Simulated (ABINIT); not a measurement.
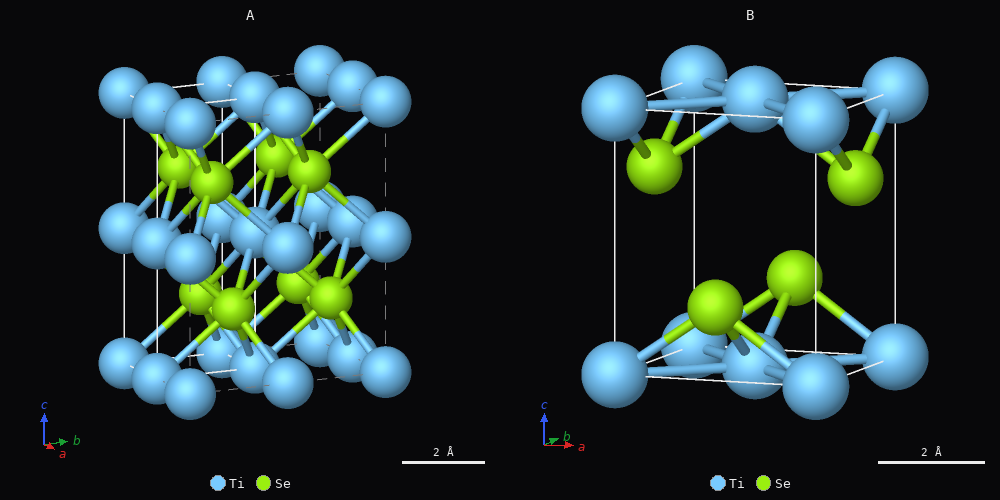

Two structures of TiSe, each relaxed (cell and atoms) at zero pressure; conventional cells in solid outline, small ones repeated, each panel with its own scale. Alike in all runs: ABINIT 10.8.3 (patched build); functional LDA; potentials JTH PAW LDA v2.0; cutoff 408 eV; occupations fermi-dirac, width 0.05 eV; no spin polarisation; no spin-orbit coupling.

Name the structure in each panel.

Answer. A: nickel arsenide (NiAs) type, P6₃/mmc; B: 4 atoms a cell on a primitive tetragonal lattice, P4/nmm.

Rank them by energy, lowest first.

Answer. A, then B (+416 meV/atom), static energies at zero smearing.

Collect the results in a table.

Answer.
| panel | space group | E − E(lowest) (meV/atom) | volume (Å³/atom) |
| --- | --- | --- | --- |
| A | P6₃/mmc | 0 | 16.1 |
| B | P4/nmm | 416 | 21.5 |

The starts are database entries or structure types tried for this composition, and the most stable form need not be among them.

Cost: of two timed runs behind this (LDA cell relaxation; inputs of 4 atoms), the shorter took 4.8 min of wall time and the longer 13 min, on one thread of Arm Neoverse V1 or Arm Neoverse V2. Launch command: `abinit run.abi > log 2>&1`. The hosts were shared with other jobs.
